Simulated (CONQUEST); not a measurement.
# TaS2 (P6_3/mmc) in CONQUEST: single point with PBE

Aim: the single point of TaS2 with PBE.

Everything below comes from runs of CONQUEST 1.3. Logs are shortened: lines on timing, memory, paths and dates and some standing lists are left out, and cuts for length are marked.

### 1 The undisturbed crystal

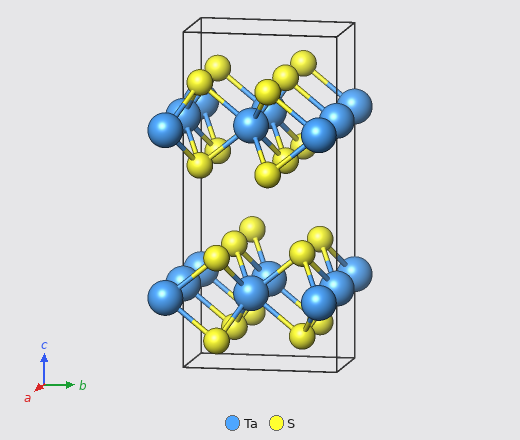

The structure, seen slightly off an axis (tantalum blue, sulfur yellow).

The cell is a database's computed one.

### 2 Single point, PBE (atoms moved at random, drawn with an rms of 0.05 Å)

Input file Conquest_input:

```
IO.Title TaS2
IO.Coordinates coords.dat
IO.FractionalAtomicCoords T
IO.Iprint 2
IO.Iprint_init 1
General.NumberOfSpecies 2
General.PseudopotentialType hamann
AtomMove.TypeOfRun static
AtomMove.FullStress T
Grid.GridCutoff 120
DM.SolutionMethod ordern
DM.L_range 8
DM.LVariations 60
minE.LTolerance 1e-6
minE.SCTolerance 1e-5
SC.MaxIters 100
IO.AtomChargeOutput T
SC.KerkerPreCondition T
SC.KerkerFactor 0.3
SC.LinearMixingFactor 0.3
%block ChemicalSpeciesLabel
1 180.950 Ta
2 32.070 S
%endblock
```

Input file coords.dat:

```
    6.3088888679     0.0000000000     0.0000000000
    0.0000000000    10.9273160595     0.0000000000
    0.0000000000     0.0000000000    23.7180914662
12
  0.4956805000   0.4909575000   0.2483190000 1 T T T
  0.9956805000   0.9909575000   0.2483190000 1 T T T
  0.0074370000   0.0001020000   0.7507550000 1 T T T
  0.5074370000   0.5001020000   0.7507550000 1 T T T
  0.0065405000   0.6623315000   0.6255300000 2 T T T
  0.5065405000   0.1623315000   0.6255300000 2 T T T
  0.0088430000   0.3467060000   0.1294660000 2 T T T
  0.5088430000   0.8467060000   0.1294660000 2 T T T
  0.4994030000   0.8316310000   0.3744900000 2 T T T
  0.9994030000   0.3316310000   0.3744900000 2 T T T
  0.4886860000   0.1603570000   0.8741360000 2 T T T
  0.9886860000   0.6603570000   0.8741360000 2 T T T
```

Potentials or basis: PseudoDojo NC PBE, SZ, linear scaling with L range 8 bohr, grid cutoff 120 Ha.

On the command line:

```
$ OMP_NUM_THREADS=1 Conquest
```

Log:

```text
Simulation cell dimensions:     6.3089 a0 x    10.9273 a0 x    23.7181 a0

      Atomic coordinates (a0)
         Atom         X         Y         Z  Species
            1    3.1272    5.3648    5.8897        1
            2    6.2816   10.8285    5.8897        1
            3    0.0469    0.0011   17.8065        1
            4    3.2014    5.4648   17.8065        1
            5    0.0413    7.2375   14.8364        2
            6    3.1957    1.7738   14.8364        2
            7    0.0558    3.7886    3.0707        2
            8    3.2102    9.2522    3.0707        2
            9    3.1507    9.0875    8.8822        2
           10    6.3051    3.6238    8.8822        2
           11    3.0831    1.7523   20.7328        2
           12    6.2375    7.2159   20.7328        2
        This calculation includes non-local pseudopotentials,
         with a maximum core radius of      7.79231071

WARNING: S range greater than L !     16.207362501903      8.000000000000

    Job title: TaS2
    Job to be run: static calculation

    Ground state search:
      Support functions represented with PAO basis
      1:1 PAO to SF mapping
      Non-spin-polarised electrons
      Solving for the K matrix using order N with LNV

    Integration grid size:     32 x   60 x  120

    Integration grid spacing:  0.197 a0 x 0.182 a0 x 0.198 a0

    Number of species:  2
    --------------------------------------------------------
    |   #  mass (au)  Charge (e)  SF Rad (a0)  NSF  Label  |
    --------------------------------------------------------
    |   1    180.950      13.000        8.104   10  Ta     |
    |   2     32.070       6.000        6.325    4  S      |
    --------------------------------------------------------
          SCF tolerance:                 0.00001000
          SCF iterations:               100
          O(N) tolerance:                0.00000100
          O(N) iterations:               60

          Density Matrix range  =  8.0000 a0

    The functional used will be GGA PBE96

           radial cut-off to be used is taken to be max PAO cut-off radius for this species:    7.792311

           greatest ang. mom. for making density from PAOs:  2

           radial cut-off to be used is taken to be max PAO cut-off radius for this species:    6.083497

           greatest ang. mom. for making density from PAOs:  1
    Minimum blocs/proc is     3600. Maximum blocs/proc is     3600
    set_atom_dens: In set_atomic_density, electrons :     100.000000000000
    InvS: starting loop
    InvS: Iter:   1   omega:      0.97266 deltaomega:      0.97266 R:      0.11623
    InvS: Iter:   2   omega:      0.94696 deltaomega:     -0.02570 R:      0.11468
    InvS: Iter:   3   omega:      0.89983 deltaomega:     -0.04713 R:      0.11179
    InvS: Iter:   4   omega:      0.81918 deltaomega:     -0.08065 R:      0.10667
    InvS: Iter:   5   omega:      0.69515 deltaomega:     -0.12403 R:      0.09826
    InvS: Iter:   6   omega:      0.53078 deltaomega:     -0.16437 R:      0.08586
    InvS: Iter:   7   omega:      0.35152 deltaomega:     -0.17926 R:      0.06987
    InvS: Iter:   8   omega:      0.19924 deltaomega:     -0.15227 R:      0.05260
    InvS: Iter:   9   omega:      0.10185 deltaomega:     -0.09739 R:      0.03761
    InvS: Iter:  10   omega:      0.05106 deltaomega:     -0.05079 R:      0.02663
    InvS: Iter:  11   omega:      0.02729 deltaomega:     -0.02378 R:      0.01947
    InvS: Iter:  12   omega:      0.01330 deltaomega:     -0.01399 R:      0.01359
    InvS: Iter:  13   omega:      0.00456 deltaomega:     -0.00874 R:      0.00796
    InvS: Iter:  14   omega:      0.00226 deltaomega:     -0.00229 R:      0.00561
    InvS: Iter:  15   omega:      0.00295 deltaomega:      0.00068 R:      0.00640
    InvS: truncation error reached after  15 iterations

    Screened ion int: energy:    -245.594426526566 Ha

    new_SC_potl: Starting.  Tolerance:  0.10000E-04

    PulayMixSC: Starting Pulay mixing, A_up =  0.300 A_dn =  0.300
    PulayMixSC: Spin non-polarised calculation.
    PulayMixSC: with Kerker preconditioning, q0 =  0.300

    FindDM: tol:    0.0000010000  number of L iterations:    60
    InitMcW: electrons:      100.00 orbitals:      144.00
    InitMcW: SX is           71.693087
    InitMcW: SX/no is         0.995737
    InitMcW: mubar, lambda for spin = 1 are:        -0.529942        3.718136
    McWMin: iteration   1 energy for spin 1      -32.156791 Ha mid-point:         0.777838
    McWMin: rounding error found, spin:   1        0.777838      -32.156791        0.308323      -31.514257
    McWMin: after   2 iterations, energy is       -63.028514 Ha

    earlyDM: starting
    earlyDM: iteration:   1 Energy:       -64.243371 Ha Residual:     0.184167E+02
    earlyDM: dE        -1.033912 Ha linearity:         0.009975
    earlyDM: iteration:   2 Energy:       -65.286806 Ha Residual:     0.169444E+02
    earlyDM: transition to lateDM after   2 iterations
    lateDM:  iteration:   1 Energy:       -65.286806 Ha Residual:     0.745680E+01
    lateDM: R2 is     0.262581E+01
    lateDM: Residual before electron gradient correction:     0.565750E+01
    lateDM: New residual:     0.382549E+01
    lateDM:  iteration:   2 Energy:       -73.187668 Ha Residual:     0.382549E+01
    lateDM: R2 is     0.154434E+01
    lateDM: Residual before electron gradient correction:     0.265064E+01
    lateDM: New residual:     0.140177E+01
    lateDM:  iteration:   3 Energy:       -76.225774 Ha Residual:     0.140177E+01
    lateDM: R2 is     0.102349E+01
    lateDM: Residual before electron gradient correction:     0.166968E+01
    lateDM: New residual:     0.904014E+00
    lateDM:  iteration:   4 Energy:       -77.679224 Ha Residual:     0.904014E+00
    lateDM: R2 is     0.851285E+00
    lateDM: Residual before electron gradient correction:     0.118027E+01
    lateDM: New residual:     0.531107E+00
    lateDM:  iteration:   5 Energy:       -79.706260 Ha Residual:     0.531107E+00
    lateDM: R2 is     0.615764E+00
    lateDM: Residual before electron gradient correction:     0.816148E+00
    lateDM: New residual:     0.316034E+00
    lateDM:  iteration:   6 Energy:       -80.690431 Ha Residual:     0.316034E+00
    lateDM: R2 is     0.496524E+00
    lateDM: Residual before electron gradient correction:     0.604493E+00
    lateDM: New residual:     0.204273E+00
    lateDM:  iteration:   7 Energy:       -81.247211 Ha Residual:     0.204273E+00
    lateDM: R2 is     0.423857E+00
    lateDM: Residual before electron gradient correction:     0.497928E+00
    lateDM: New residual:     0.152334E+00
    lateDM:  iteration:   8 Energy:       -81.630170 Ha Residual:     0.152334E+00
    lateDM: R2 is     0.361701E+00
    lateDM: Residual before electron gradient correction:     0.369614E+00
    lateDM: New residual:     0.921016E-01
    lateDM:  iteration:   9 Energy:       -82.132658 Ha Residual:     0.921016E-01
    lateDM: R2 is     0.270439E+00
    lateDM: Residual before electron gradient correction:     0.292570E+00
    lateDM: New residual:     0.625653E-01
    lateDM:  iteration:  10 Energy:       -82.385364 Ha Residual:     0.625653E-01
    lateDM: R2 is     0.236167E+00
    lateDM: Residual before electron gradient correction:     0.209129E+00
    lateDM: New residual:     0.399386E-01
[... 26 further cycles ...]
    lateDM:  iteration:  37 Energy:       -82.917327 Ha Residual:     0.361888E-05
    lateDM: R2 is     0.194709E-02
    lateDM: Residual before electron gradient correction:     0.692108E-01
    lateDM: New residual:     0.355811E-05
    lateDM:  iteration:  38 Energy:       -82.917329 Ha Residual:     0.355811E-05
    lateDM: R2 is     0.193966E-02
    lateDM: Residual before electron gradient correction:     0.692386E-01
    lateDM: New residual:     0.335903E-05
    lateDM:  iteration:  39 Energy:       -82.917333 Ha Residual:     0.335903E-05
    lateDM: R2 is     0.181675E-02
    lateDM: Residual before electron gradient correction:     0.692107E-01
    lateDM: New residual:     0.275844E-05
    lateDM:  iteration:  40 Energy:       -82.917347 Ha Residual:     0.275844E-05
    lateDM: R2 is     0.158847E-02
    lateDM: Residual before electron gradient correction:     0.692570E-01
    lateDM: New residual:     0.224637E-05
    lateDM:  iteration:  41 Energy:       -82.917360 Ha Residual:     0.224637E-05
    lateDM: R2 is     0.145200E-02
    lateDM: Residual before electron gradient correction:     0.692497E-01
    lateDM: New residual:     0.183020E-05
    lateDM:  iteration:  42 Energy:       -82.917371 Ha Residual:     0.183020E-05
    lateDM: R2 is     0.130427E-02
    lateDM: Residual before electron gradient correction:     0.692751E-01
    lateDM: New residual:     0.156042E-05
    lateDM:  iteration:  43 Energy:       -82.917379 Ha Residual:     0.156042E-05
    lateDM: R2 is     0.128965E-02
    lateDM: Residual before electron gradient correction:     0.692777E-01
    lateDM: New residual:     0.153500E-05
    lateDM:  iteration:  44 Energy:       -82.917380 Ha Residual:     0.153500E-05
    lateDM: R2 is     0.127561E-02
    lateDM: Residual before electron gradient correction:     0.692916E-01
    lateDM: New residual:     0.147562E-05
    lateDM:  iteration:  45 Energy:       -82.917381 Ha Residual:     0.147562E-05
    lateDM: R2 is     0.119703E-02
    lateDM: Residual before electron gradient correction:     0.692731E-01
    lateDM: New residual:     0.122230E-05
    lateDM:  iteration:  46 Energy:       -82.917388 Ha Residual:     0.122230E-05
    lateDM: R2 is     0.103912E-02
    lateDM: Residual before electron gradient correction:     0.692961E-01
    lateDM: New residual:     0.908492E-06
[... 943 lines left out ...]
          Harris-Foulkes Energy            :      -347.667968703422673 Ha
          (TS=0 as O(N) or entropic contribution is negligible)
          DFT Total Energy                 :      -347.667968014671601 Ha
          Total number of electrons        :       100.000080839648163
    PulayMixSC: Pulay iteration    19 residual:              0.12651E-04

    FindDM: tol:    0.0000010000  number of L iterations:    60

    earlyDM: starting
    earlyDM: iteration:   1 Energy:       -84.394335 Ha Residual:     0.143025E+00
    earlyDM: dE        -0.000000 Ha linearity:         0.009497
    earlyDM: iteration:   2 Energy:       -84.394335 Ha Residual:     0.143020E+00
    earlyDM: transition to lateDM after   2 iterations
    lateDM:  iteration:   1 Energy:       -84.394335 Ha Residual:     0.426144E-06
    lateDM: R2 is     0.637223E-03
    lateDM: Residual before electron gradient correction:     0.143002E+00
    lateDM: New residual:     0.362643E-06

    lateDM: reached residual of     0.362643E-06 after   1 iterations

          Harris-Foulkes Energy            :      -347.667977001832014 Ha
          (TS=0 as O(N) or entropic contribution is negligible)
          DFT Total Energy                 :      -347.667968676690975 Ha
          Total number of electrons        :       100.000080822067972
    PulayMixSC: Pulay iteration    20 residual:              0.91762E-05
    PulayMixSC: Reached SCF tolerance of  0.91762E-05 after     20 iterations
      | Number of electrons      =       100.000081
      |* band energy as 2Tr[K.H] =       -84.394335318211844 Ha
      |  screened ion-ion energy =      -245.594426526565883 Ha
      |  Ha correction           =         1.721040096232549 Ha
      |  XC correction           =       -19.398509646745936 Ha
      |* Harris-Foulkes energy   =      -347.667977001832014 Ha
      |* DFT total energy        =      -347.667968676690975 Ha
      |  estimated accuracy      =        -0.000008325141039 Ha

    force: Forces on atoms (Ha/a0)
    force:  Atom   X              Y              Z
    force:     1   0.0111061970   0.0351137529   0.0279174023
    force:     2   0.0111062599   0.0351137831   0.0279174081
    force:     3  -0.0119689167  -0.0116485590  -0.0076153272
    force:     4  -0.0119688313  -0.0116486044  -0.0076153307
    force:     5  -0.0005700465   0.0045252794  -0.0607621325
    force:     6  -0.0005700574   0.0045252787  -0.0607621463
    force:     7  -0.0106679123  -0.0268151695  -0.0904906292
    force:     8  -0.0106678797  -0.0268151764  -0.0904906669
    force:     9  -0.0005560402  -0.0092898327   0.0610288361
    force:    10  -0.0005560907  -0.0092898174   0.0610288045
    force:    11   0.0125208501   0.0079705331   0.0705983211
    force:    12   0.0125208589   0.0079705351   0.0705983072

    force: Maximum force :        0.09049067(Ha/a0) on atom         8 in z direction
    force: Force Residual:        0.06353798 Ha/a0
    force: Total stress:        -60.49885160    -1.02548448    -2.18506391 GPa
                            -1.02443003   -55.58823416    -1.78655299
                            -2.22715366    -1.84131532   -42.24977813
    force: Average pressure:     52.77895463 GPa

    force: Finished force
    get_E_and_F: Change in energy during last step of electronic optimisation: -0.82984E-05

    BIBLIOGRAPHY: Please consider citing the following references in the conquest.bib file

    CONQUEST:         Bowler2002pt, Miyazaki2004, Nakata2020
    Basis:            Bowler2019
    DM:               Bowler:1999if, Bowler2001, Bowler2010
    Pseudopotentials: Hamann2013, Bowler2019
    XC functional:    Perdew1996

    Warnings written to file Conquest_warnings; please check
```

It took 7.6 min on 1 thread of Intel Xeon Platinum 8124M at 3.00GHz (Skylake/Cascade Lake), shared host; peak memory 0.71 GiB.

The run converged, but some of its settings lie outside the range that counts as converged, so its numbers aren't taken as properties of the crystal.

What came out:

```yaml
Free_energy: -9460.5276 eV
Pressure: 52.8 GPa
Largest_force: 4.884 eV/Å
Mulliken_charges: Ta +0.86, +0.85; S -0.42, -0.43 e
```

Caveat: the atomic basis is small; Mulliken charges move with the basis; the density matrix is cut off at a finite range, which raises the energy and shifts forces and pressure; the basis of atomic orbitals isn't converged, which shifts pressures, moduli and gaps.
